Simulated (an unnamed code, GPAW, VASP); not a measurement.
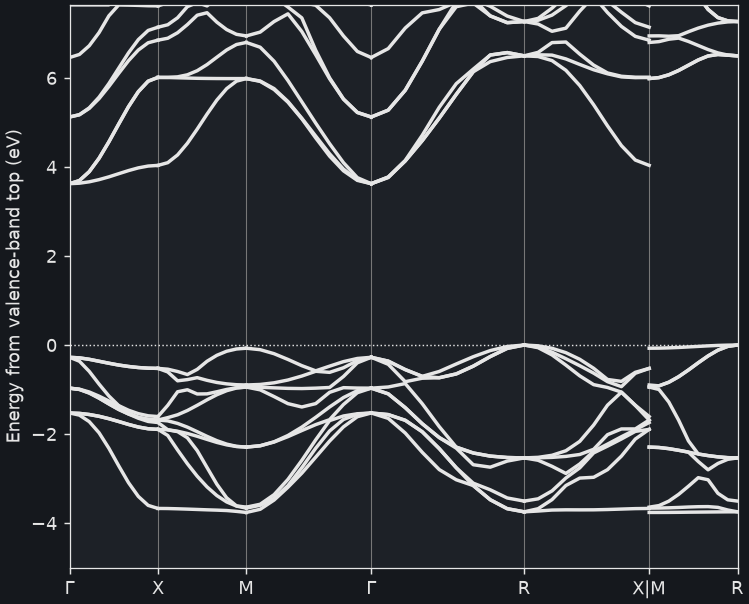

Band structure. Energies are counted from the top of the valence band.

**Which system does the plot belong to?**
A. zincblende BAs, space group F-43m (No. 216), 2 atoms in the primitive cell (cubic a = 4.777 Å); PBE
B. cubic perovskite-type BaZrO3, space group Pm-3m (No. 221), 5 atoms in the cell (cubic a = 4.235 Å); r2SCAN
C. rocksalt YbS, space group Fm-3m, 2 atoms in the primitive cell (cubic a = 5.677 Å); PBEsol

B. A wide-gap semiconductor or insulator. The gap along this path is 3.62 eV and indirect, from the valence-band top at R to the conduction-band bottom at Γ; the smallest direct gap is 3.90 eV, at Γ. At M the top valence band lies only 0.07 eV lower. Three bands meet at the valence-band top at R: it is triply degenerate (spin aside). The top valence band spans 0.8 eV and the lowest conduction band 2.9 eV. A simple cubic lattice: the path Γ–X–M–Γ–R–X|M–R runs through the special points of its Brillouin zone.

Method: r2SCAN, VASP PAW PBE potentials, release 64 (Ba_sv, Zr_sv, O), no spin polarisation, no spin-orbit coupling, 6×6×6 k mesh, 520 eV cutoff (VASP).

The PAW data sets were made with another functional. LDA, GGA and most meta-GGA functionals understate gaps. The cell was built by a generator and needn't be a form met in nature. The cell was built from a pattern and not relaxed, so its bond lengths can be off.

Time and hardware:

- VASP: 142 s of wall time on 1 core of an Intel Xeon 6975P-C (Granite Rapids), started by `mpirun -np 1 vasp_std > vasp.out`.

The time is that of one run on a shared host, so it is rough.
